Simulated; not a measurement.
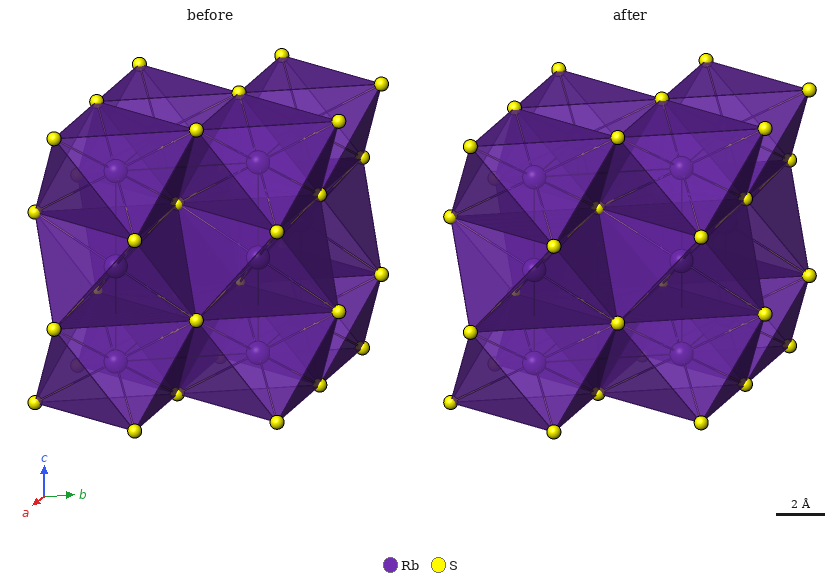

Left: a crystal of Rb₂S (set up in P6_3/mmc) in its unrelaxed database cell. Right: the same structure after one change, at the same scale. A polyhedral model of the cell of the calculation, seen slightly off an axis.

Theory: DFT PBE, scalar-relativistic, plane waves, PAW. (plane-wave cutoff 420 eV; k-point mesh 6 × 6 × 4; occupations gaussian; smearing width 0.02 eV; no spin polarisation)

Q: What was changed?

A: The cell is strained by −2.5 % along c and +3.5 % across it (volume +4.4 %), the atoms keeping their fractional coordinates. No relaxation follows.

Q: What does the change do?

A: It costs 59.4 meV per atom. Pressure: −2.8 GPa before, −3.0 GPa after. The principal stresses (compression positive) are −1.6 GPa along c and −3.6 GPa across it. All forces vanish by symmetry. Near-neighbour distances before and after: Rb–S 3.574 → 3.698 Å, Rb–S 4.185 → 4.080 Å, Rb–S 4.141 → 4.223 Å. The space group stays P6_3/mmc (No. 194).

Run times: of two timed runs behind this (PBE single point; inputs of 6 atoms), the shorter took 9.1 s of wall time and the longer 12 s, on one thread of Arm Neoverse V1 or Arm Neoverse V2. The hosts were shared, so the times are rough. The program was a development build.
